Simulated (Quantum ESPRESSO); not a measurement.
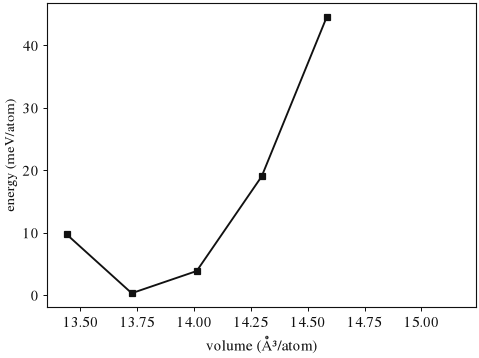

The figure shows the energy against volume for Tc, space group P6_3/mmc (No. 194).

The given structure:
```cif
data_structure
_symmetry_space_group_name_H-M 'P 1'
_symmetry_Int_Tables_number 1
_cell_length_a 2.7400
_cell_length_b 2.7400
_cell_length_c 4.3980
_cell_angle_alpha 90.000
_cell_angle_beta 90.000
_cell_angle_gamma 120.000
_cell_volume 28.59
loop_
_atom_site_label
_atom_site_type_symbol
_atom_site_fract_x
_atom_site_fract_y
_atom_site_fract_z
_atom_site_occupancy
Tc1 Tc 0.66667 0.33333 0.75000 1
Tc2 Tc 0.33333 0.66667 0.25000 1
```

How it was computed, with Quantum ESPRESSO 7.5: plane-wave DFT, no spin polarisation; energies at scaled volumes of the given cell, shape and fractions fixed, counted from the fit's minimum, third-order Birch-Murnaghan fit. Level: LDA.

- k mesh: 11×11×6
- occupations: Fermi–Dirac
- smearing width: 0.05 eV
- potentials: PseudoDojo 0.4.1 SR LDA standard
- wave cutoff: 1197 eV
- density cutoff: 4789 eV

The points at volume 14.87 Å³/atom and 15.16 Å³/atom are left out of the plot. What values does the calculation give there?

| volume (Å³/atom) | energy (meV/atom) |
| --- | --- |
| 14.87 | 79 |
| 15.16 | 122 |

Note: the atomic fractions, and in a volume scan the shape, are frozen while scaling, which makes layered, chain and framework solids too stiff.

Timing: the LDA equation of state behind this (2 atoms in its input) needed 3.5 min (wall time) on one thread of Arm Neoverse V2. The command was `OMP_NUM_THREADS=1 pw.x -in pw.in > pw.out`. The host was shared, so the time is rough.
